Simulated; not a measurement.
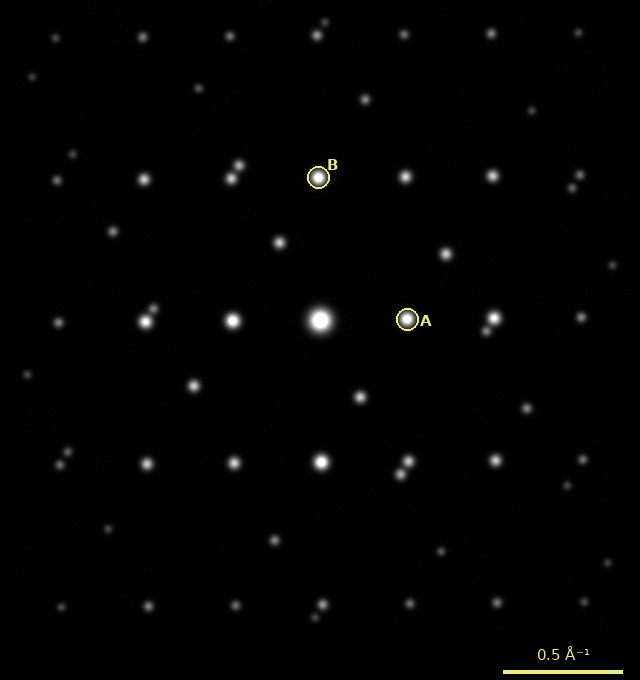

The pattern is a kinematic simulation for 100 kV electrons (no multiple scattering; isotropic B = 1 Å²). Two individuals of a reflection twin are superposed (a geometric construction: whether this twin forms is not tested; the second individual is smaller and so fainter). Crystal: ZrC, space group Fm-3m (No. 225), a = 4.71 Å, zone axis [211]. Structure: the end point of a relaxation with the program, DFT, PAW plane waves, r2scan.

In the first individual spot A is -1 1 1 and spot B is 0 -2 2.

Q: Find the twin plane.

A: (11-3). The spot positions of the combined pattern are mirror-symmetric about the row through 1 1 -3 (d = 1.421 Å), which both individuals share, while a single individual has only symmetry 2mm without that mirror line. Friedel's law adds the mirror line at right angles, so a twin on (4-7-1) would give the same picture; the more widely spaced plane was used.

Q: Which other reflections coincide?

A: Within the frame only the reflections of the common row coincide.

Run time: the run behind this (2 atoms in its input) took 15 s on 2 threads of Arm Neoverse V1, with a peak memory of 0.41 GiB. Launch command: `dft run input.yaml --threads 2 --pin off --max-ram 3584MiB --backend cpu --events-out ev --progress --plain --runs-dir out`. The host was shared, and the program was a development build.
